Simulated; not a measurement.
Consider CuI.

Input file:

```
crystal:
  lattice:
    - [0.0, 3.0315, 3.0315]
    - [3.0315, 0.0, 3.0315]
    - [3.0315, 3.0315, 0.0]
  atoms:
    - { symbol: Cu, position: [0.75, 0.75, 0.75] }
    - { symbol: I, position: [0.0142837771, 0.0142837771, 0.0142837771] }
basis:
  ecutwfc: 420
kpoints:
  mp_grid: { grid: [8, 8, 8] }
hamiltonian:
  xc: pbe
scf:
  occupations: { method: gaussian, width: 0.05 }
output:
  forces: true
  stress: true
  eigenvalues: true
  write_density: true
  write_potential: true
  elf: true
  volumetric_format: npy
```

Command:

```sh
dft run input.yaml --threads 1 --pin off --max-ram 2560MiB --backend cpu --events-out ev --progress --plain --runs-dir out
```

Below, planes, directions and counts refer to the conventional cell (a = 4.29 Å, b = 4.29 Å, c = 10.50 Å, α = 90.00°, β = 90.00°, γ = 120.00°).

Space group R3m; changed on purpose from its base cell (all I atoms moved -0.150 Å, as atom 2 towards its neighbour atom 1 (Cu) at 2.625 A); computed without spin polarisation.

Method: DFT PBE, scalar-relativistic, plane waves, PAW.

### What will maps of the valence pseudo-density and electron localisation function show?

Cu–I (2.78 Å): the density is about 0.32 e/Å³ at the midpoint, with its minimum of 0.28 e/Å³ about 1.2 Å from Cu; the ELF is about 0.50 at the midpoint.

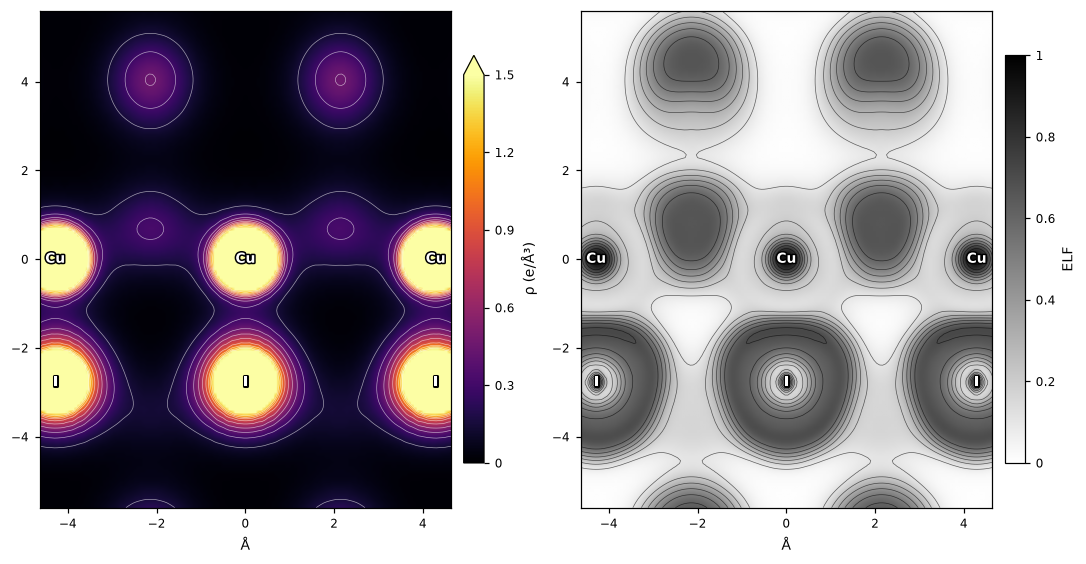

Computed valence pseudo-density and electron localisation function on the (100) plane of the conventional cell, in this order. 

In a PAW calculation such maps are meaningful between the atoms, not at the nuclei.

Timing: the PBE single point behind this (2 atoms in its input) needed 8.5 s of wall time on one thread of Arm Neoverse V2, with a peak memory of 0.38 GiB. The host was shared with other jobs. The program was a development build.
